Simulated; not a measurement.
The calculation's input:

```
crystal:
  lattice:
    - [5.1540864214, 0.0, 0.0]
    - [0.0, 3.3754899881, 0.0]
    - [0.0, 0.0, 5.6197139615]
  atoms:
    - { symbol: Si, position: [0.3212470393, 0.75, 0.0840781272] }
    - { symbol: Si, position: [0.1787529607, 0.25, 0.5840781272] }
    - { symbol: Si, position: [0.8212470393, 0.75, 0.4159218728] }
    - { symbol: Si, position: [0.6787529607, 0.25, 0.9159218728] }
    - { symbol: Ni, position: [0.0082175891, 0.25, 0.1884869317], spin: 2.0 }
    - { symbol: Ni, position: [0.4917824109, 0.75, 0.6884869317], spin: 2.0 }
    - { symbol: Ni, position: [0.5082175891, 0.25, 0.3115130683], spin: 2.0 }
    - { symbol: Ni, position: [0.9917824109, 0.75, 0.8115130683], spin: 2.0 }
basis:
  ecutwfc: 500
kpoints:
  mp_grid: { grid: [8, 10, 6] }
  band_path:
    path:
      - [[0.0, 0.0, 0.0], [0.5, 0.0, 0.0], [0.5, 0.5, 0.0], [0.0, 0.5, 0.0], [0.0, 0.0, 0.0], [0.0, 0.0, 0.5], [0.5, 0.0, 0.5], [0.5, 0.5, 0.5], [0.0, 0.5, 0.5], [0.0, 0.0, 0.5]]
      - [[0.5, 0.0, 0.0], [0.5, 0.0, 0.5]]
      - [[0.0, 0.5, 0.0], [0.0, 0.5, 0.5]]
      - [[0.5, 0.5, 0.0], [0.5, 0.5, 0.5]]
    npoints: 14
hamiltonian:
  xc: r2scan
scf:
  occupations: { method: gaussian, width: 0.1 }
  n_extra_bands: 20
output:
  forces: true
  stress: true
  eigenvalues: true
  populations: true
  dos: { projected: true, de: 0.02, nscf_kmesh: { grid: [12, 15, 9] } }
  bader: true
  write_density: true
  write_potential: true
  elf: true
  volumetric_format: npy
magnetization:
  spin_polarized: true
```

Run with:

```sh
dft run input.yaml --threads 2 --pin off --max-ram 5120MiB --backend cpu --events-out ev --progress --plain --runs-dir out
```

Below, planes, directions and counts refer to the conventional cell (a = 5.15 Å, b = 3.38 Å, c = 5.62 Å, α = 90.00°, β = 90.00°, γ = 90.00°).

Space group Pnma; computed pressure about −5 GPa in this cell; the program warned that a starting moment wasn't kept; spin-polarised, but the moments vanished.

All numbers below come from an electronic-structure code, DFT r2SCAN, scalar-relativistic, plane waves, PAW.

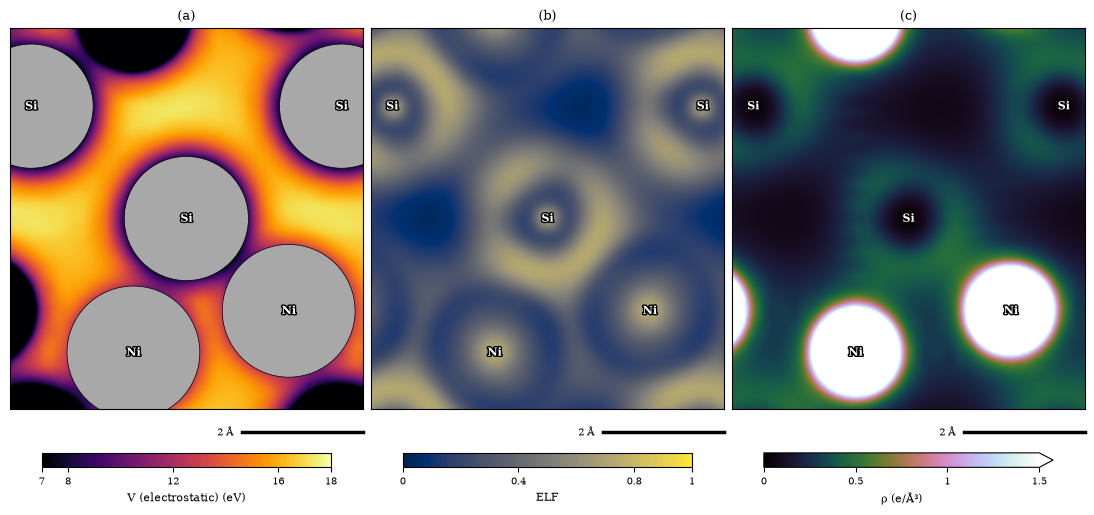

SiNi. (a) electrostatic potential (local pseudopotential plus Hartree) felt by an electron; (b) ELF; (c) valence pseudo-density on the (010) plane of the conventional cell. Grey discs cover the atomic cores in the potential map.

In a PAW calculation such maps are meaningful between the atoms, not at the nuclei.

### What do the fields say about this system?

The section cuts through Si and Ni sites. Si–Ni (2.29 Å): ρ is about 0.5 e/Å³ halfway; the ELF peaks at about 0.70 in the valence shell of Si, 0.9 Å from its nucleus, and is about 0.50 at the midpoint. Si–Ni (2.39 Å): ρ is about 0.43 e/Å³ halfway; the ELF peaks at about 0.70 in the valence shell of Si, 0.9 Å from its nucleus, and is about 0.50 at the midpoint. Between the atoms the lowest density in this plane is 0.07 e/Å³. The features right at Ni lie inside the PAW spheres, where the map follows smoothed inner orbitals and isn't to be read closely. Outside the cores the potential energy rises away from the atoms and is highest about 1.8 Å from the nearest atoms; its zero is arbitrary.

The r2SCAN single point behind this (8 atoms in its input) took 13 min of wall time on 2 threads of Intel Xeon at 2.5 GHz (Skylake/Cascade Lake), with a peak memory of 2.1 GiB. The host was shared, and the program was a development build.
